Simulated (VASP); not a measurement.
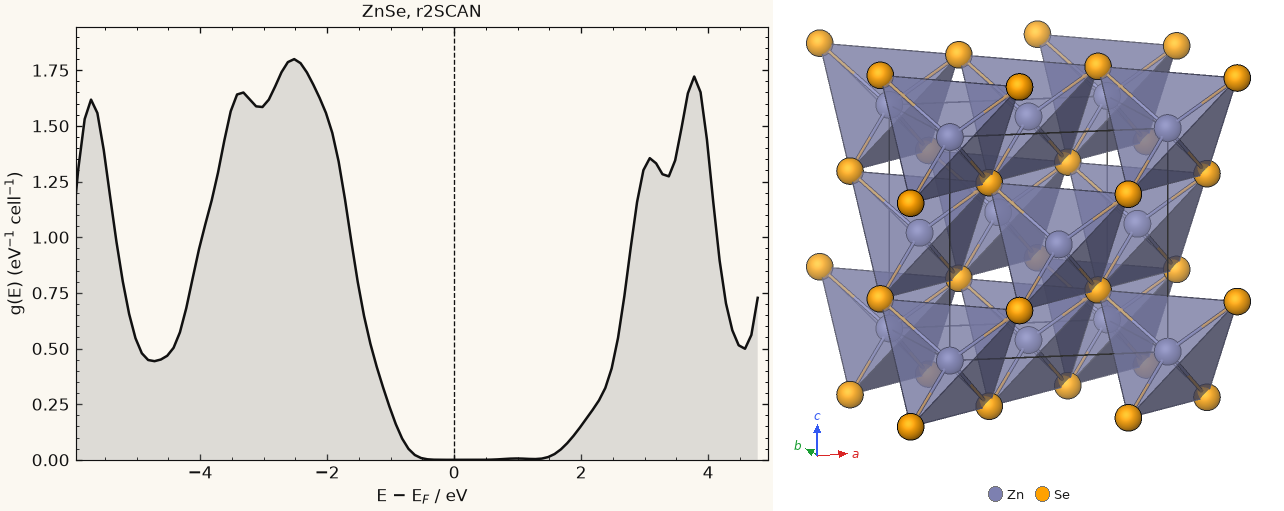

Density of states, beside the structure. Energies are counted from the Fermi level, put mid-gap where there is a gap. The DOS curve is built from the levels of the k mesh with Gaussians 0.55 eV wide, which also blur the band edges; ripples of that width can come from the mesh.

System: zincblende ZnSe, space group F-43m (No. 216), 2 atoms in the primitive cell.

```cif
data_structure
_symmetry_space_group_name_H-M 'F-43m'
_symmetry_Int_Tables_number 216
_cell_length_a 5.6413
_cell_length_b 5.6413
_cell_length_c 5.6413
_cell_angle_alpha 90.000
_cell_angle_beta 90.000
_cell_angle_gamma 90.000
_cell_volume 179.53
loop_
_atom_site_label
_atom_site_type_symbol
_atom_site_symmetry_multiplicity
_atom_site_Wyckoff_symbol
_atom_site_fract_x
_atom_site_fract_y
_atom_site_fract_z
_atom_site_occupancy
Zn1 Zn 4 a 0.00000 0.00000 0.00000 1
Se1 Se 4 d 0.25000 0.25000 0.75000 1
```

Computed with VASP 6.6.1: r2SCAN, VASP PAW PBE potentials, release 64 (Zn, Se), no spin polarisation, no spin-orbit coupling, 8×8×8 k mesh, 520 eV cutoff.

### Is there a gap at the Fermi level, and how wide?

There is a gap; over the k points computed it is 1.93 eV (direct to within 0.02 eV).

The PAW data sets were made with another functional. Spin-orbit coupling is left out, which matters for Se. LDA, GGA and most meta-GGA functionals understate gaps. The cell was derived from a database entry in an earlier step, so it needn't be the measured one.

Time and hardware: the r2SCAN band structure behind this (2 atoms in its input) took 2.7 min of wall time on one MPI rank of Intel Xeon 6975P-C (Granite Rapids). The command was `mpirun -np 1 vasp_std > vasp.out`. The host was shared, so the time is rough.
